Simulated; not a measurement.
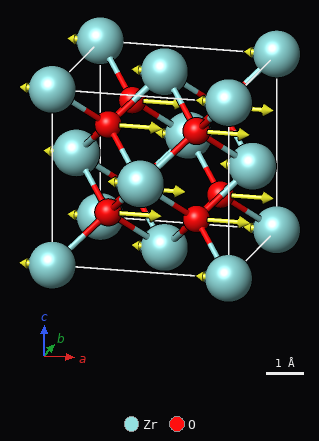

The lowest optical mode of crystalline ZrO₂ relaxed at 6 GPa, space group Fm-3m (No. 225), at the zone centre. The yellow arrows are the displacements of the atoms (eigenvector over the root of the mass), of arbitrary overall length and sign. Style: ball-and-stick. Shown: the conventional cell (4 times the calculation's cell), slightly off an axis. Lengths and directions refer to the drawn axes.

Theory: DFT PBE, scalar-relativistic, plane waves, PAW. Set-up: plane-wave cutoff 420 eV; k-point mesh 8 × 8 × 8; occupations fixed; target pressure 6 GPa; no spin polarisation.

Frequencies are those without the non-analytic (LO–TO) term.

> Is this crystal at a minimum with respect to the drawn distortion?

Yes: this softest mode has a real frequency, and so have all others here. That speaks for this wave vector alone: the rest of the zone isn't judged here. This is the T₁u mode (triply degenerate; one member of the set is drawn) at 7.41 THz, the lowest optical level, infrared-active by symmetry. The O sublattice moves against the Zr sublattice, along a; the kinetic energy is shared as O 74 %, Zr 26 %. Its infrared intensity is 97 (D/Å)²/amu for the set. The value is the transverse one; the longitudinal partner lies at 652 cm⁻¹.

Cost: the PBE phonon run behind this took 23 s on one thread of Arm Neoverse V1, with a peak memory of 0.49 GiB. The command was `dft run input.yaml --threads 1 --pin off --max-ram 3072MiB --backend cpu --events-out ev --progress --plain --runs-dir out`. The host was shared with other jobs. The program was a development build.
